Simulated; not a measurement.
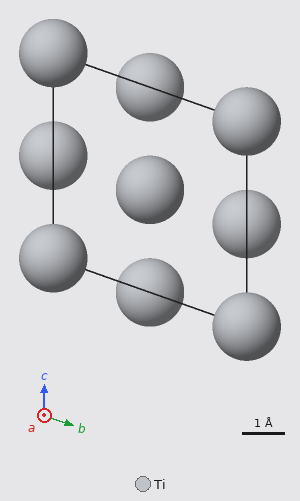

Starting frame of a dynamics run of a 4-atom cell of Ti (set up in Fm-3m). Style: spheres-only. Shown: the reduced simulation cell, along the a axis. Lengths and directions refer to the drawn axes.

Computed with DFT, LDA, all-electron LAPW, scalar-relativistic.

The input:
```yaml
crystal:
  lattice:
    - [0.0, 4.06, 4.06]
    - [4.06, 0.0, 4.06]
    - [2.03, 2.03, 0.0]
  atoms:
    - { symbol: Ti, position: [0.0, 0.0, 0.0] }
    - { symbol: Ti, position: [0.0, 0.5, 0.0] }
    - { symbol: Ti, position: [0.5, 0.0, 0.0] }
    - { symbol: Ti, position: [0.5, 0.5, 0.0] }
kpoints:
  mp_grid: { grid: [4, 4, 8] }
scf:
  occupations: { method: fermi_dirac, width: 0.08 }
hamiltonian:
  xc: lda
  pseudopotentials: { kind: all_electron, lapw: { basis_error: 0.001 } }
output:
  forces: true
  stress: true
md:
  timestep: 1.5
  n_steps: 15
  ensemble: nve
  temperature: 1200
  initial_velocities: maxwell_boltzmann
  seed: 571116
```

Launched with:
```bash
dft run input.yaml --threads 2 --pin off --max-ram 4096MiB --backend cpu --events-out ev --progress --plain --runs-dir out
```

Q: Predict how the run goes.

A: The mean temperature in the second half is 966 K (standard deviation 86 K). The potential energy still changes at the end, so equilibrium isn't shown. The potential energy in the second half lies on average 22.8 meV per atom above the first frame. The mean pressure there is −3.3 GPa. Root-mean-square distances from the starting positions over the second half, with the common drift of all atoms taken out: Ti 0.12 Å. The run lasts only 22 fs, too short to tell vibration from diffusion. The total energy stays between 0 and 0.014 meV per atom of its start. A straight-line fit has a slope that amounts to +0.012 meV per atom over 22 fs (under 0.1 % of the mean kinetic energy), and the ripple about it is under 0.1 % of the kinetic energy's fluctuation. With a drift under 2 % and a ripple under 7 %, the integration is accurate.

Along the run:

| time (fs) | potential energy (meV/atom) | T (K) | p (GPa) |
| --- | --- | --- | --- |
| 0.0 | 0.0 | 1200 | -3.8 |
| 3.0 | 0.7 | 1193 | -3.8 |
| 6.0 | 2.8 | 1171 | -3.7 |
| 9.0 | 6.2 | 1136 | -3.7 |
| 12.0 | 10.9 | 1087 | -3.5 |
| 15.0 | 16.9 | 1026 | -3.4 |
| 18.0 | 24.0 | 953 | -3.2 |
| 21.0 | 32.0 | 871 | -3.1 |

The paths of the atoms, magnified 5 times:

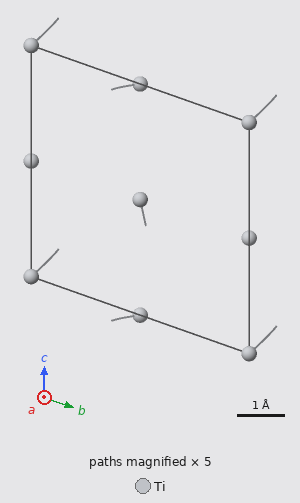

Cost: 8.9 min on 2 threads of AMD EPYC 7R43 64-Core Processor (Zen 3) (shared host), peak memory 0.62 GiB.
